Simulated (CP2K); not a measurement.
## A series of single points on PbS

System: PbS (R3m, 2 atoms in the cell).
Method: Kohn-Sham DFT of a periodic cell, PBE, GTH-PBE with UZH-TZVP basis, no spin polarisation (CP2K 2026.2).

The 6 runs differ only in the geometry, by an even scaling of the cell at fixed fractional positions. The structure derives from a Materials Project entry.

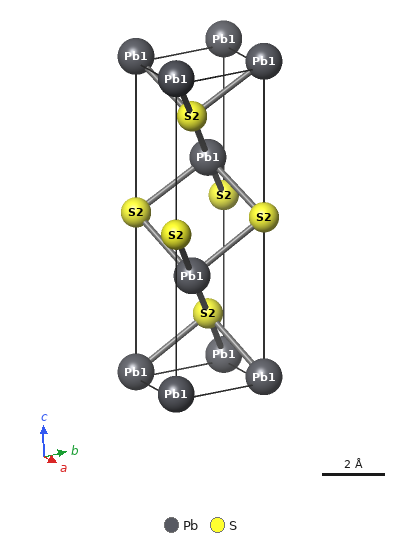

Figure 1. The structure of run 4 (ball-and-stick view of the cell 3 times as large as that of the calculation, set on its symmetry axes, seen slightly off an axis; atoms are numbered from 1 in the order of the input).

## Input of run 4
```
&GLOBAL
  PROJECT pbs_eos
  RUN_TYPE ENERGY_FORCE
  PRINT_LEVEL LOW
&END GLOBAL
&FORCE_EVAL
  METHOD QS
  STRESS_TENSOR ANALYTICAL
  &DFT
    BASIS_SET_FILE_NAME BASIS_MOLOPT_UZH
    POTENTIAL_FILE_NAME POTENTIAL_UZH
    WFN_RESTART_FILE_NAME previous-RESTART.kp
    &MGRID
      CUTOFF 450
      REL_CUTOFF 60
      NGRIDS 4
    &END MGRID
    &QS
      METHOD GPW
      EPS_DEFAULT 1.0E-10
    &END QS
    &KPOINTS
      SCHEME MONKHORST-PACK 8 8 8
      GAMMA_CENTERED T
      SYMMETRY T
      SYMMETRY_BACKEND SPGLIB
    &END KPOINTS
    &SCF
      SCF_GUESS RESTART
      EPS_SCF 1.0E-6
      MAX_SCF 100
      ADDED_MOS 10
      CHOLESKY OFF
      EPS_EIGVAL 1.0E-7
      &DIAGONALIZATION ON
        ALGORITHM STANDARD
      &END DIAGONALIZATION
      &MIXING ON
        METHOD BROYDEN_MIXING
        ALPHA 0.4
        BETA 1.5
        NBUFFER 8
      &END MIXING
      &SMEAR ON
        METHOD FERMI_DIRAC
        ELECTRONIC_TEMPERATURE [K] 580.226
      &END SMEAR
    &END SCF
    &XC
      &XC_FUNCTIONAL
        &GGA_X_PBE
        &END GGA_X_PBE
        &GGA_C_PBE
        &END GGA_C_PBE
      &END XC_FUNCTIONAL
    &END XC
    &PRINT
      &KPOINTS ON
      &END KPOINTS
      &MULLIKEN ON
      &END MULLIKEN
      &MO ON
        ENERGIES T
        OCCUPATION_NUMBERS T
        &EACH
          QS_SCF 0
        &END EACH
        ADD_LAST NUMERIC
      &END MO
    &END PRINT
  &END DFT
  &SUBSYS
    &CELL
      ABC 4.2549127626 4.2549127625 4.2549127627
      ALPHA_BETA_GAMMA 59.9750258791 59.9750258793 59.9750258798
      PERIODIC XYZ
    &END CELL
    &COORD
      Pb  8.3475931988 4.8170597828 3.4055330127
      S   4.0439954231 2.3336268611 1.6498120582
    &END COORD
    &KIND Pb
      BASIS_SET TZVP-MOLOPT-PBE-GTH-q4
      POTENTIAL GTH-PBE-q4
    &END KIND
    &KIND S
      BASIS_SET TZVP-MOLOPT-PBE-GTH-q6
      POTENTIAL GTH-PBE-q6
    &END KIND
    &PRINT
      &ATOMIC_COORDINATES ON
      &END ATOMIC_COORDINATES
      &CELL ON
      &END CELL
    &END PRINT
  &END SUBSYS
  &PRINT
    &FORCES ON
    &END FORCES
    &STRESS_TENSOR ON
    &END STRESS_TENSOR
  &END PRINT
&END FORCE_EVAL
```

Command:
```bash
OMP_NUM_THREADS=1 cp2k.psmp -i pbs_eos.inp -o pbs_eos.out
```

Lattice vectors (Å) and fractional positions of run 4:
```
   4.254913    0.000000    0.000000
   2.129062    3.683935    0.000000
   2.129062    1.228596    3.473029
Pb  0.980566  0.980566  0.980566
S   0.475036  0.475036  0.475036
```

Run 2 has the same physical settings and fractional positions; its lattice vectors (Å) are:
```
   4.169792    0.000000    0.000000
   2.086470    3.610236    0.000000
   2.086470    1.204018    3.403549
```

## Results, with one run withheld

| run | volume per atom (Å³) | free energy per atom, from the lowest run given (meV) | pressure (GPa) | gap on the mesh (eV) |
| --- | --- | --- | --- | --- |
| 1 | 25.085 | 38.56 | 5.70 | 0.12 |
| 2 | 25.618 | ? | ? | ? |
| 3 | 26.152 | 10.54 | 2.81 | 0.26 |
| 4 | 27.220 | 0.00 | 0.44 | 0.40 |
| 5 | 27.753 | 0.26 | −0.58 | 0.46 |
| 6 | 28.287 | 3.73 | −1.49 | 0.52 |

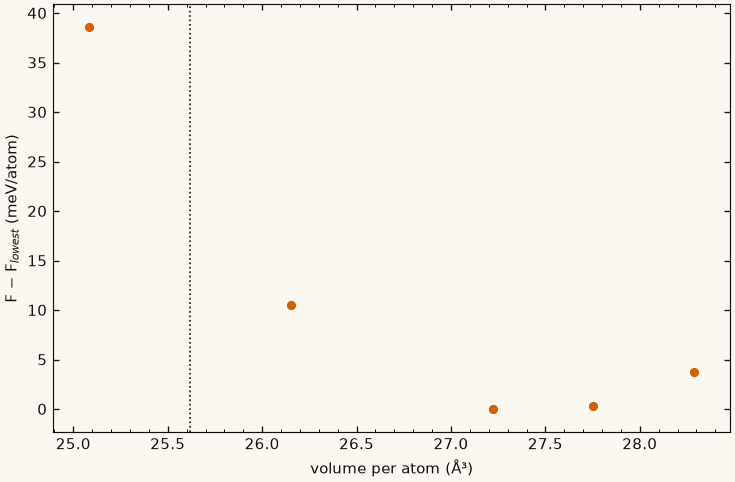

Figure 2. Free energy per atom of the runs given; the dotted line marks run 2.

Fit the runs given and predict run 2.

A cubic polynomial in V^(−2/3) (the Birch–Murnaghan form), fitted to the 5 runs given, misses them by under 0.01 meV per atom. With x = V^(−2/3) − 0.11150 Å⁻², it reads F = 1.8196 + 2671.5 x + 8.4226e+05 x² + 8.2292e+05 x³ (meV per atom). At run 2 it gives 22.15 meV per atom, and the run itself gives 22.15. The slope of the fit gives a pressure −dF/dV of 4.18 GPa there, and the run prints 4.18 GPa. The fit has its minimum at 27.444 Å³ per atom, where V d²F/dV² gives 52.6 GPa. Cell shape and fractional positions are held, so this is the stiffness under even scaling; the relaxed bulk modulus wasn't computed. The gap on the mesh goes, without turning, from 0.12 eV in run 1 to 0.52 eV in run 6; run 2 has 0.19 eV. These are gaps of this functional on this mesh, which can miss the band edges; they aren't the measured gap.

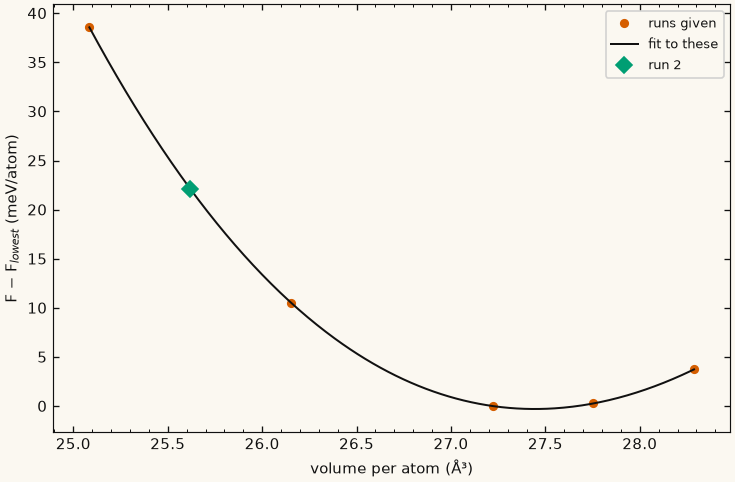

Figure 3. The fit and the withheld run.

## Some lines of the output (run 2)
```
[...]
 CELL_REF| Volume [angstrom^3]:                                        51.236803
                        Smear method:                                FERMI_DIRAC
  Step     Update method      Time    Convergence         Total energy    Change
  Fermi energy:                                                 0.17496352464440
  Total energy:                                               -13.78821842069355
  Total energy (extrapolated to T->0):                        -13.78820900234532
 MO| E(Fermi):            0.174964 a.u.          4.761000 eV
 MO| Band gap:            0.209409 a.u.          5.698299 eV
 MO| Band gap:            0.276843 a.u.          7.533274 eV
 MO| Band gap:            0.264048 a.u.          7.185113 eV
 MO| Band gap:            0.221132 a.u.          6.017304 eV
 MO| Band gap:            0.141545 a.u.          3.851640 eV
 MO| Band gap:            0.209809 a.u.          5.709186 eV
 MO| Band gap:            0.213783 a.u.          5.817318 eV
```

Notes: Spin–orbit coupling is left out, which matters for Pb.

Run times: 6 timed runs behind this (PBE single point; inputs of 2 atoms) needed 13 to 15 s of wall time each (median 14 s), on one thread of Intel Xeon Platinum 8488C (Sapphire Rapids). The hosts were shared with other jobs.
